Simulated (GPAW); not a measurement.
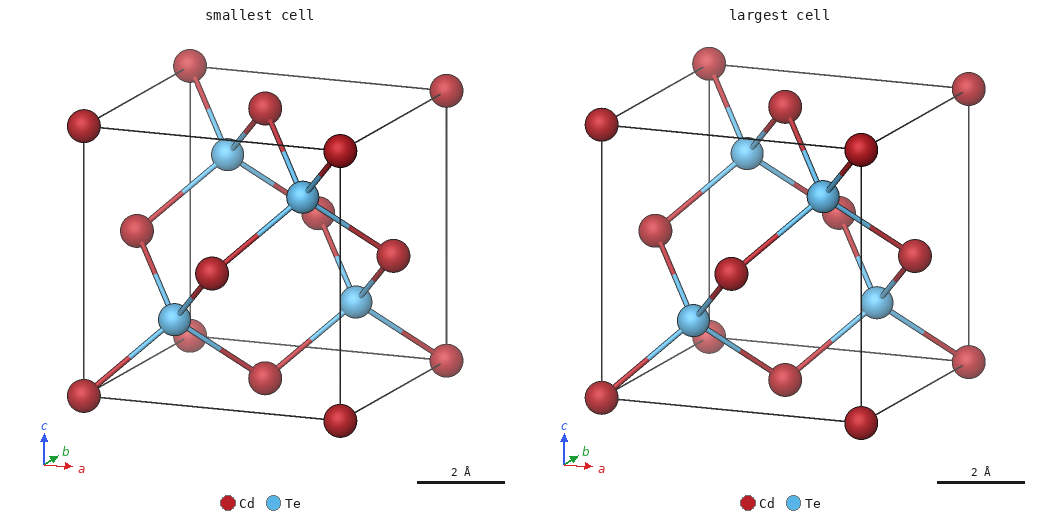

CdTe, zinc blende type, space group F-43m (No. 216), relaxed (cell and atoms, zero pressure) with five choices of dispersion term on top of PBEsol; the smallest and the largest of the relaxed conventional cells are drawn to one scale (sticks follow a distance rule). The start was a structure as deposited in the Crystallography Open Database.

Alike in all runs: GPAW 26.7.0; functional PBEsol; potentials PAW data sets generated in the run's folder for this functional; cutoff 600 eV; k mesh 7 × 7 × 7 on the run's cell of 2 atoms; occupations fermi-dirac, width 0.05 eV; no spin polarisation; no spin-orbit coupling.

| level | volume (Å³/atom) | a (Å) | gap (eV) |
| --- | --- | --- | --- |
| D3 | ? | ? | ? |
| D3(BJ) | 32.62 | 6.390 | 0.78 |
| D4 | 33.09 | 6.421 | 0.74 |
| D3(BJ)-ATM | 32.75 | 6.399 | 0.77 |
| none | 33.83 | 6.468 | 0.68 |

Fill in the row of D3.

Answer. Volume 32.81 Å³/atom; a 6.403 Å; gap 0.77 eV. That is between D3(BJ)-ATM and D4 in volume.

Order the levels by the relaxed volume, smallest first.

Answer. D3(BJ) (32.62 Å³/atom), D3(BJ)-ATM (32.75 Å³/atom), D3 (32.81 Å³/atom), D4 (33.09 Å³/atom), none (33.83 Å³/atom). Rows within a few tenths of a per cent can't be told apart.

Gaps are the least found on the k-mesh, which misses some points of high symmetry; where the band edges lie there, the true gap is smaller, at times by an eV.

Caveat: later steps reuse the first step's grids; spin-orbit coupling is left out, which shifts the gaps of compounds of heavy elements.

Run times: 5 timed runs behind this (inputs of 2 atoms) needed 94 s to 3.3 min of wall time each (median 1.8 min), on one thread of Intel Xeon at 2.5 GHz (Skylake/Cascade Lake). Among them: PBEsol+D3(BJ) cell relaxation, 94 s; PBEsol+D3 cell relaxation, 1.8 min; PBEsol cell relaxation, 2 min; PBEsol+D4 cell relaxation, 3.3 min. This isn't a like-for-like benchmark. The hosts were shared with other jobs, which can slow a run.
